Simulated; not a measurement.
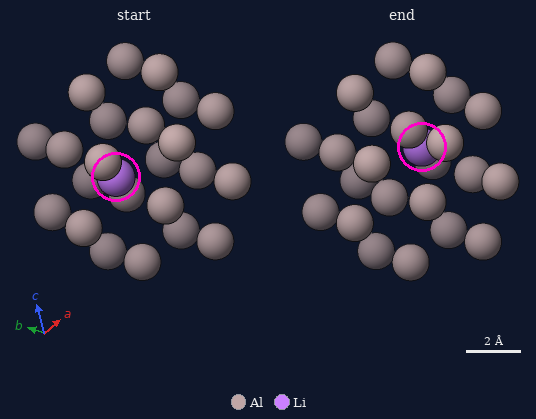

The two relaxed end points of a path for a defect cell of composition LiAl27 (28 atoms in the cell). The picture is a spheres-only view of the atoms within 4.4 Å of the middle of the path, seen slightly off an axis. The moving atom is ringed, with any periodic copies.

Level of theory: DFT PBE, scalar-relativistic, plane waves, PAW.

Settings: plane-wave cutoff 420 eV; k-point mesh 3 × 3 × 3; Gaussian smearing 0.1 eV; 5 movable images; climbing image.

Start:
```xyz
28
Lattice="0.0000 6.0624 -6.0624 -6.0624 0.0000 -6.0624 -6.0624 6.0624 0.0000" Properties=species:S:1:pos:R:3 pbc="T T T"
Al   -4.0412    4.0573   -8.0871
Al  -10.1070    8.0791   -6.3588
Al   -2.0303    4.0324   -6.0511
Al  -10.1064   11.9004  -10.0963
Al   -7.8189    8.0793   -4.0327
Al   -6.0633    4.0534  -10.1047
Al   -8.0729   12.1121   -8.0676
Al   -0.0091    2.0221   -2.0201
Al   -6.0670   12.1203   -6.0624
Al   -6.0783    6.0464   -8.0642
Al   -6.0593    4.0373   -6.0558
Al   -4.0412    6.0661   -6.0771
Al   -6.2968    8.0798  -10.0960
Al   -4.0445    4.3164   -4.0325
Al   -8.0723    6.0627  -10.1046
Al   -4.0437    8.0804   -7.8783
Al   -8.0787    4.0461   -8.0742
Al   -2.0175    2.0221   -0.0102
Al   -8.0696    8.0845   -8.0860
Al   -8.0847    6.0625   -6.0585
Al   -6.0610    8.0845   -6.0759
Al   -8.0777    4.0501   -4.0423
Al   -6.0688    6.0593   -4.0422
Al  -10.1013    8.0883  -10.1118
Al   -6.0728   10.1121   -8.0700
Al   -4.0412    6.0554   -2.0189
Al   -4.0412    4.0470   -0.0093
Li   -4.0208    2.0554   -4.1050
```

End:
```xyz
28
Lattice="0.0000 6.0624 -6.0624 -6.0624 0.0000 -6.0624 -6.0624 6.0624 0.0000" Properties=species:S:1:pos:R:3 pbc="T T T"
Al  -10.1121   10.1075   -8.3176
Al  -10.1132    7.8084   -6.0653
Al   -7.7869   10.1082   -6.0654
Al   -4.0410    6.0622  -10.0931
Al   -2.0322    2.0301   -4.0511
Al   -6.0597    4.0403  -10.0904
Al   -8.0832    6.0670   -2.0254
Al   -6.0757    8.0752   -2.0311
Al   -6.0643    0.0070   -6.0620
Al   -6.0815    6.0784   -8.0991
Al   -6.2674    4.0444   -6.0645
Al   -4.0494    6.2869   -6.0648
Al   -6.0715    8.0787  -10.0995
Al   -4.0506    4.0456   -3.7772
Al   -2.0247    6.0623   -4.0431
Al   -4.0410    8.0715   -8.0841
Al   -8.0698    4.0403   -8.0818
Al   -8.0740    2.0154   -6.0620
Al   -8.0899    8.0875   -8.0801
Al   -8.0686    6.0587   -6.0620
Al   -6.0585    8.0676   -6.0620
Al   -8.0730    4.0403   -4.0383
Al   -6.0781    6.0752   -4.0313
Al   -4.0410    8.0748   -4.0361
Al   -6.0632    4.0403   -2.0299
Al   -4.0411    6.0656   -2.0272
Al  -10.0963    4.0366   -6.0597
Li   -3.9782    4.0070   -6.0416
```

> What barrier does the band find between them, and by what path?

The two ends have the same energy, and the highest point, image 3, lies 1.03 eV above the start. The Li atom travels furthest, 2.75 Å from end to end, along +a, on a straight line. At the highest image its nearest neighbour (Al) is 2.00 Å away, against 2.25 Å at the start, and the surrounding atoms stand up to 0.37 Å off the mean of their end positions. The band is converged.

Energies of the converged images:

```
image  path (Å)  E (eV)
    0      0.00   0.000
    1      0.60   0.062
    2      1.19   0.583
    3      1.79   1.032
    4      2.40   0.563
    5      3.01   0.050
    6      3.62   0.000
```

The geometry at the top of the path:

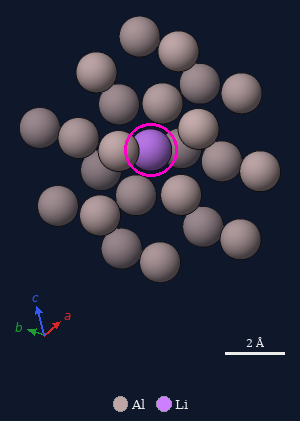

Run time: a run of the PBE path search behind this (28 atoms in its input) took 3.5 min of wall time on 4 threads of Intel Xeon 6975P-C (Granite Rapids), with a peak memory of 2.9 GiB. Launch command: `dft run input.yaml --threads 4 --pin off --max-ram 8192MiB --backend cpu --events-out ev --progress --plain --runs-dir out`. The host was shared, so the time is rough. The program was a development build.
